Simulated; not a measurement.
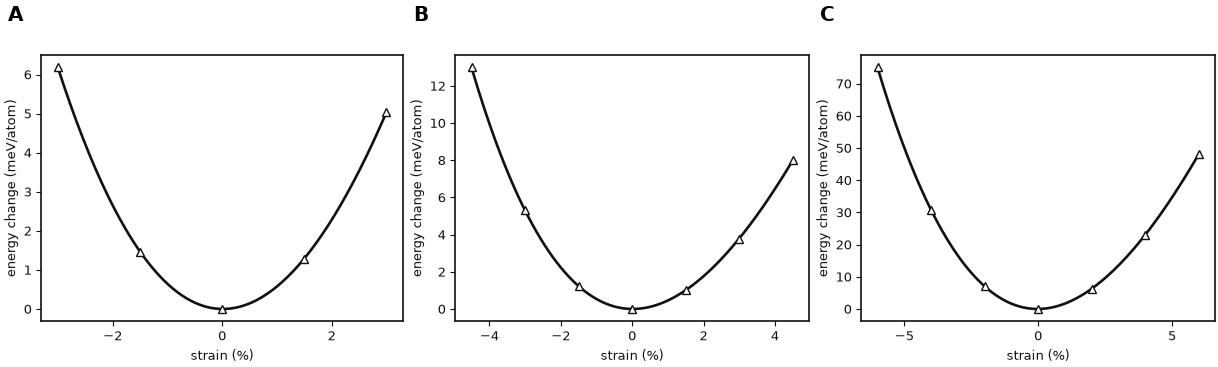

Each panel shows the energy change against strain for one of these solids: BaTiO₃, P4mm (No. 99), 13.0 Å³/atom, strain kind clamped c; SiO₂, P4_32_12 (No. 96), 14.3 Å³/atom, strain kind isotropic; TiC, Fm-3m (No. 225), 10.1 Å³/atom, strain kind clamped c.

Computed with an electronic-structure code: energy, stress and cell of a relaxed crystal along a series of strains, atoms and what the cell freedom names relaxed within the symmetry; stress is positive in compression; plane waves with PAW datasets, Γ-centred k mesh; energies extrapolated to zero smearing. Level: r2SCAN, no spin polarisation.

Q: Match the panels to the solids.

A: A is SiO₂ (energy change from 0.00 meV/atom to 6.18 meV/atom); B is BaTiO₃ (energy change from 0.00 meV/atom to 12.99 meV/atom); C is TiC (energy change from 0.00 meV/atom to 75.03 meV/atom).

Cost: 19 timed runs behind this (inputs of 4 to 12 atoms) needed 18 s to 2.7 min of wall time each (median 1.8 min), on 1 to 2 threads of various AMD EPYC, Arm Neoverse and Intel Xeon processors. The hosts were shared, so the times are rough. The program was a development build.
